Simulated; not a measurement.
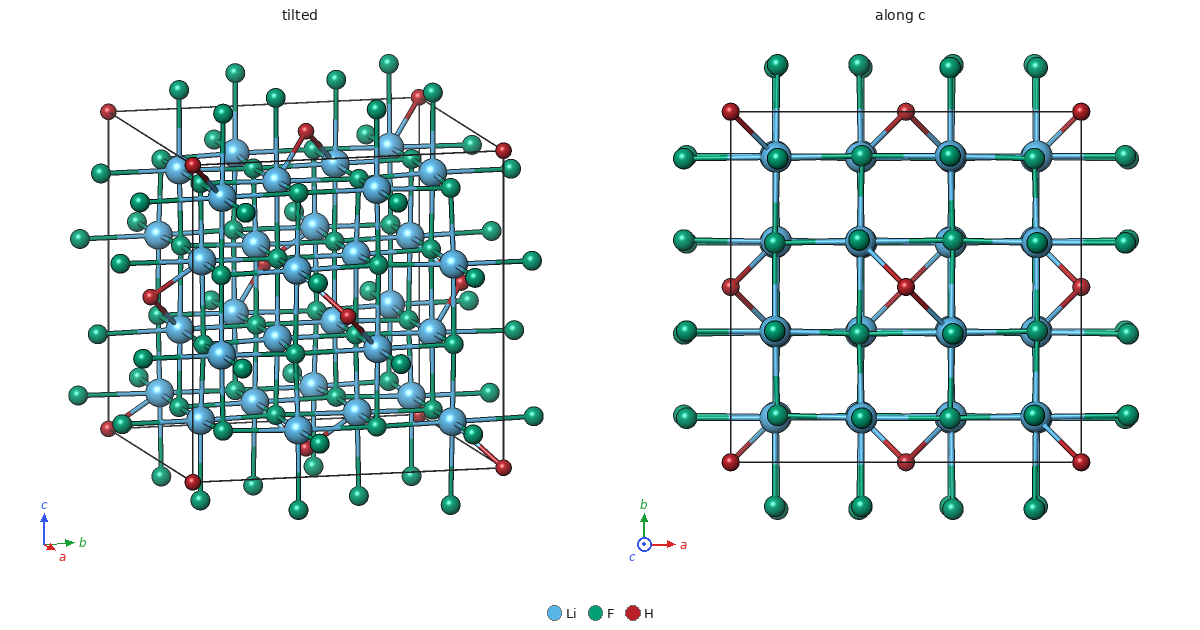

View slightly off an axis and along the c axis, drawn as a ball-and-stick model. The edges of the conventional unit cell are marked. A few atoms beyond the faces are included. Cell: a = 8.136 Å, b = 8.136 Å, c = 8.136 Å, α = 90.00°, β = 90.00°, γ = 90.00°.

- The formula is Li₈HF₈.
- The structure has F-43m (No. 216) symmetry and a face-centred cubic lattice.
- Counting shared atoms by their share gives 32 Li, 4 H, 32 F, or 68 atoms.
- Each F atom is coordinated by six Li in a distorted octahedral arrangement at about 2.0 to 2.1 Å. H bonds to four Li in a tetrahedral arrangement at about 1.8 Å. Li takes two kinds of site: 16e with six F and one H (about 2.0 to 2.1 Å to F, 1.8 Å to H); 16e with six F in an octahedral arrangement at about 2.0 to 2.1 Å.
- The bonds build a three-dimensional framework.

The structure comes from a structure listed in the Materials Project, repeated into a supercell with a point defect put in. Later steps of the study changed the cell or its atoms. A calculation with the program used it as input.

The PBE path search behind this (17 atoms in its input) took 80 s of wall time on 4 threads of Arm Neoverse V2, with a peak memory of 1.1 GiB. The command was `dft run input.yaml --threads 4 --pin off --max-ram 8192MiB --backend cpu --events-out ev --progress --plain --runs-dir out`. The host was shared, and the program was a development build.
